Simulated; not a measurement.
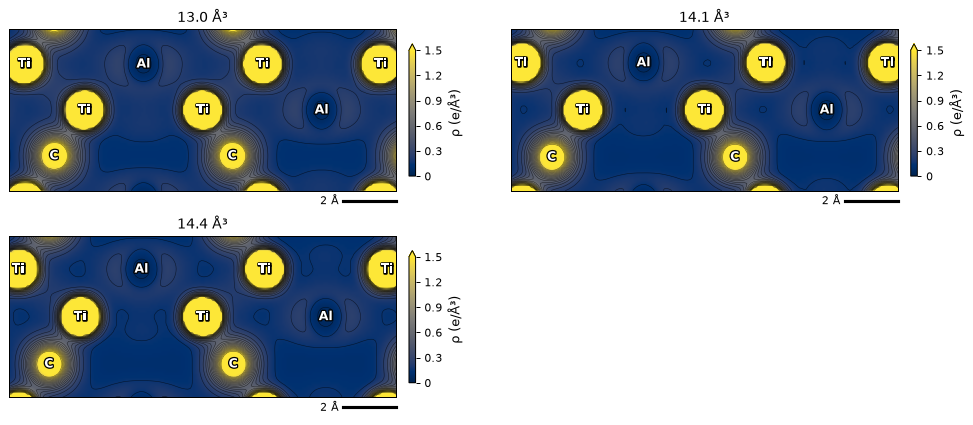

Ti₂AlC. The valence electron density of cells scaled evenly to different volumes (given per atom above each panel), on the (110) plane of each (indices in the axes of the cell below), at one length scale and on one colour scale.

A structure from a database of computed crystals, not necessarily the ambient phase.

Theory: Kohn-Sham DFT of a periodic cell, PBEsol, built-in PAW.

The largest cell:

```
Ti Al C
1.0
     3.09768    0.00000    0.00000
    -1.54884    2.68267    0.00000
     0.00000    0.00000   13.86608
Ti Al C
4 2 2
Direct
  0.33333 0.66667 0.41599
  0.66667 0.33333 0.91599
  0.66667 0.33333 0.58401
  0.33333 0.66667 0.08401
  0.66667 0.33333 0.25000
  0.33333 0.66667 0.75000
  0.00000 0.00000 0.50000
  0.00000 0.00000 0.00000
```

| volume (Å³/atom) | Ti–C contact in the plane (Å) | ρ at its midpoint (e/Å³) | pressure (GPa) | 
| --- | --- | --- | --- |
| 13.02 | 2.064 | 0.612 | 7.8 | 
| 13.30 | 2.078 | ? | ? | 
| 14.13 | 2.121 | 0.550 | −6.3 | 
| 14.40 | 2.134 | 0.536 | −9.0 | 

**Estimate the missing row, and compare with the calculation.**

Over the known rows ln ρ falls by 1.89 per Å of Ti–C distance (a least-squares line), which gives 0.596 e/Å³ at 2.078 Å; the calculation gives 0.597 e/Å³. For the pressure, a straight line in volume between the neighbouring rows gives 4.2 GPa; the calculation gives 3.7, lower because pressure rises ever faster on compression.

Run times: 4 timed runs behind this (PBEsol single point; inputs of 8 atoms) took 3.1 to 3.9 s of wall time each, on 4 threads of Intel Xeon Platinum 8488C (Sapphire Rapids). Launch command: `dft run input.yaml --threads 4 --pin off --max-ram 11264MiB --backend cpu --events-out ev --progress --plain --runs-dir out`. The hosts were shared, so the times are rough. The program was a development build.
